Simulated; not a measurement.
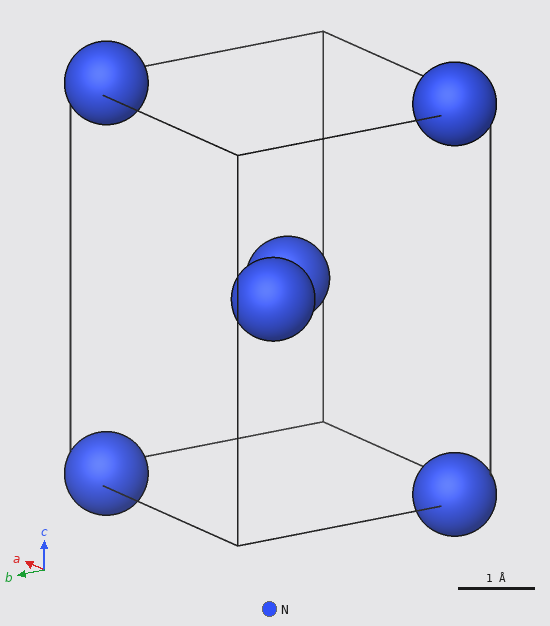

Shown here is a spheres-only view of the crystal, taken from a general direction. The conventional unit cell is drawn as a box.

N, space group P4_2/mnm (No. 136), a = 4.01 Å, b = 4.01 Å, c = 5.41 Å, α = 90.00°, β = 90.00°, γ = 90.00°.

Theory: DFT PBE, scalar-relativistic, plane waves, PAW. Numerical settings: an energy cutoff of 420 eV, 6×6×4 k-mesh, Gaussian smearing of 0.02 eV, no spin polarisation.

Q: What does the calculation say: metal or gapped?

A: An insulator at this level, with a gap of 8.55 eV on the k-mesh (the true edges may lie between mesh points, so the gap can be somewhat smaller).

Q: What is the pressure at this volume?

A: The computed pressure is 37.5 GPa (compressed: it would expand). The stress isn't hydrostatic: its largest component is 56.0 GPa in size.

Origin of the cell: a structure listed in the Materials Project. The cell was then strained or its atoms displaced on purpose. It went into a calculation with the program.

At this level of theory the cell isn't at rest (compressed, at 37 GPa and force components up to 22.0 eV/Å), so its distances can differ from those at equilibrium, the more so the softer the solid.

Time and hardware: the PBE single point behind this (4 atoms in its input) took 5 s on one thread (processor not recorded). The command was `dft run input.yaml --threads 1 --pin off --max-ram 1331MiB --backend cpu --events-out ev --progress --plain --runs-dir out`. The program was a development build.
